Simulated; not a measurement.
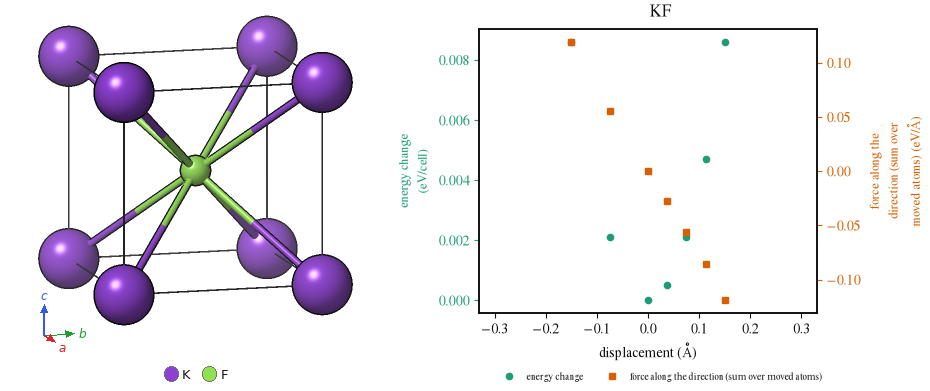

The figure shows the energy change and force along the direction (sum over moved atoms) against displacement for KF, space group Pm-3m (No. 221). The cell is drawn beside the plot.

Structure:
```xyz
2
Lattice="3.2590 0.0000 0.0000 0.0000 3.2590 0.0000 0.0000 0.0000 3.2590" Properties=species:S:1:pos:R:3 pbc="T T T"
K     0.0000    0.0000    0.0000
F     1.6295    1.6295    1.6295
```

Method: all atoms of one element of a crystal moved along a line, all else fixed, by plane-wave density functional theory with PAW datasets, free energies less that of the undisturbed cell; scalar-relativistic. Level: PBE, no spin polarisation.

| setting | value |
| --- | --- |
| wave cutoff | 420 eV |
| k mesh | 8×8×8 |
| occupations | Gaussian |
| smearing width | 0.05 eV |
| k shift | (0, 0, 0) (mesh steps) |
| start | as given |
| moved element | F |
| direction | (0.7071, −0.7071, 0) (Cartesian unit vector) |

The points at displacement −0.225, −0.075, 0.15 and 0.3 follow from computed ones by symmetry.

The points at displacement −0.3000 Å, −0.2250 Å, 0.1875 Å, 0.2250 Å, 0.2625 Å and 0.3000 Å are left out of the plot. What values does the calculation give there?

| displacement (Å) | energy change (eV/cell) | force along the direction (sum over moved atoms) (eV/Å) |
| --- | --- | --- |
| −0.3000 | 0.0387 | 0.2967 |
| −0.2250 | 0.0203 | 0.1970 |
| 0.1875 | 0.0137 | −0.1557 |
| 0.2250 | 0.0203 | −0.1970 |
| 0.2625 | 0.0285 | −0.2437 |
| 0.3000 | 0.0387 | −0.2967 |

Keep in mind: reference crystal is not relaxed.

Timing: 9 of the runs behind this (PBE single point; inputs of 2 atoms) needed 1.4 to 5.8 s of wall time each (median 4.7 s), on one thread (processor not recorded). The program was a development build.
